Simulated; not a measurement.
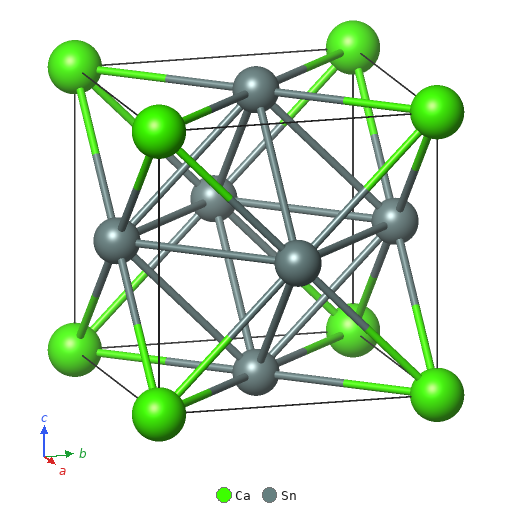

System: CaSn₃, space group Pm-3m (No. 221). The picture shows the conventional cell.

Structure:
```cif
data_structure
_symmetry_space_group_name_H-M 'P 1'
_symmetry_Int_Tables_number 1
_cell_length_a 4.7320
_cell_length_b 4.7320
_cell_length_c 4.7320
_cell_angle_alpha 90.000
_cell_angle_beta 90.000
_cell_angle_gamma 90.000
_cell_volume 105.96
loop_
_atom_site_label
_atom_site_type_symbol
_atom_site_fract_x
_atom_site_fract_y
_atom_site_fract_z
_atom_site_occupancy
Ca1 Ca 0.00000 0.00000 0.00000 1
Sn1 Sn 0.00000 0.50000 0.50000 1
Sn2 Sn 0.50000 0.00000 0.50000 1
Sn3 Sn 0.50000 0.50000 0.00000 1
```

How it was computed, with an electronic-structure code: volume and cell lengths of one structure relaxed by several density functionals; plane waves with PAW datasets, Γ-centred k mesh. All runs: no spin polarisation.

occupations Gaussian; smearing width 0.1 eV.

The space group named is that of the starting cell.

Describe the result: the volume by functional. The cases: PBE+D3(BJ); LDA; PBE.

LDA gives 24.84 Å³/atom, PBE+D3(BJ) 25.88 Å³/atom and PBE 27.20 Å³/atom.

| functional | volume (Å³/atom) |
| --- | --- |
| PBE+D3(BJ) | 25.88 |
| LDA | 24.84 |
| PBE | 27.20 |

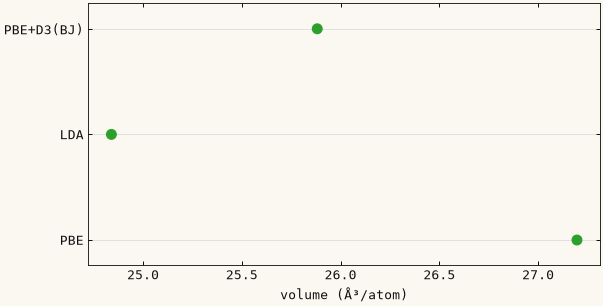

Wall times with 4 atoms in the input, where recorded: PBE+D3(BJ) cell relaxation, 37 s; PBE cell relaxation, 38 s; LDA cell relaxation, 45 s. They ran on one thread (processor not recorded). Each time covers all that its run computed. The program was a development build.
